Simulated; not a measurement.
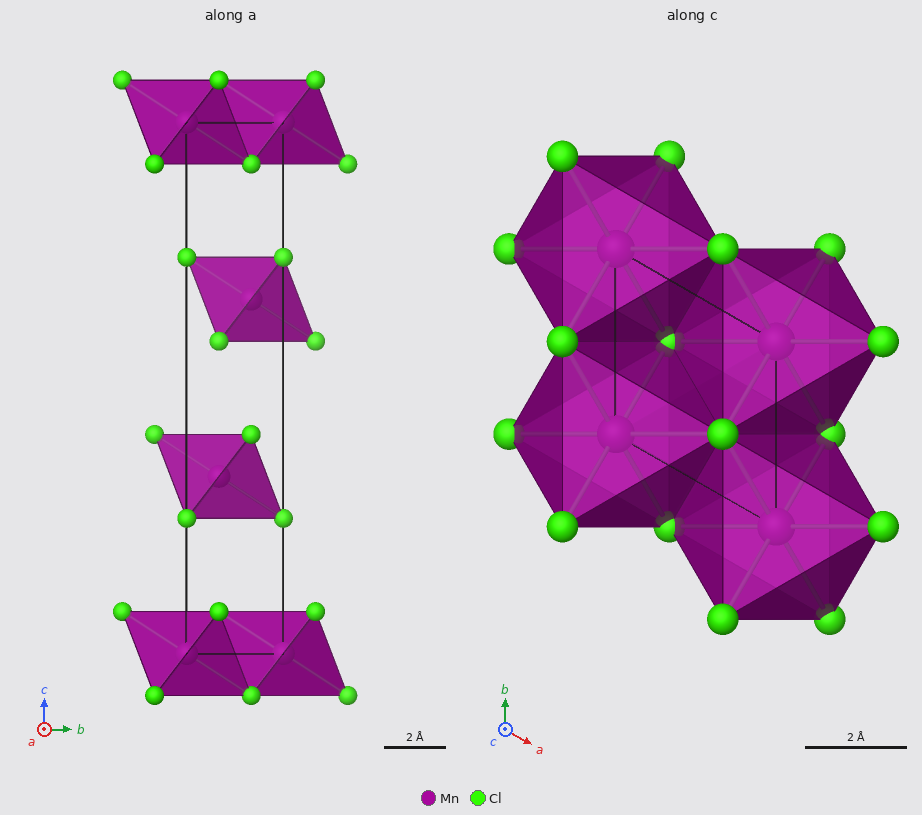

Polyhedral representation of a periodic structure, projected along the a axis and along the c axis. The frame is the conventional unit cell; atoms at its boundary are shown with their periodic copies. A few atoms beyond the faces are included.

MnCl₂, space group R-3m (No. 166), a = 3.68 Å, b = 3.68 Å, c = 17.53 Å, α = 90.00°, β = 90.00°, γ = 120.00°.

Setup: DFT PBE, spin-orbit coupling, plane waves, PAW; a kinetic-energy cutoff of 420 eV, k-points about 0.17 Å⁻¹ apart, Gaussian smearing of 0.05 eV, spinor wavefunctions. The state is ferromagnetic, in a cell of 3 atoms.

Does it come out as a metal, or with a gap?

A semiconductor at this level, with a gap of 1.62 eV on the k-mesh (the true edges may lie between mesh points, so the gap can be somewhat smaller).

Give the pressure and its sign.

The computed pressure is 1.4 GPa (compressed: it would expand).

The cell started as a structure as deposited in the Crystallography Open Database. Earlier steps of the study, as a rule a relaxation of our own, may have changed the cell and positions, so they can lie some per cent off the listed ones. An electronic-structure calculation with the program was run on it.

Run time: the PBE single point with spin-orbit coupling behind this (3 atoms in its input) took 3.8 min (wall time) on 4 threads of Arm Neoverse V1, with a peak memory of 3.3 GiB. Launch command: `dft run input.yaml --threads 4 --pin off --max-ram 9216MiB --backend cpu --events-out ev --progress --plain --runs-dir out`. The host was shared, so the time is rough. The program was a development build.
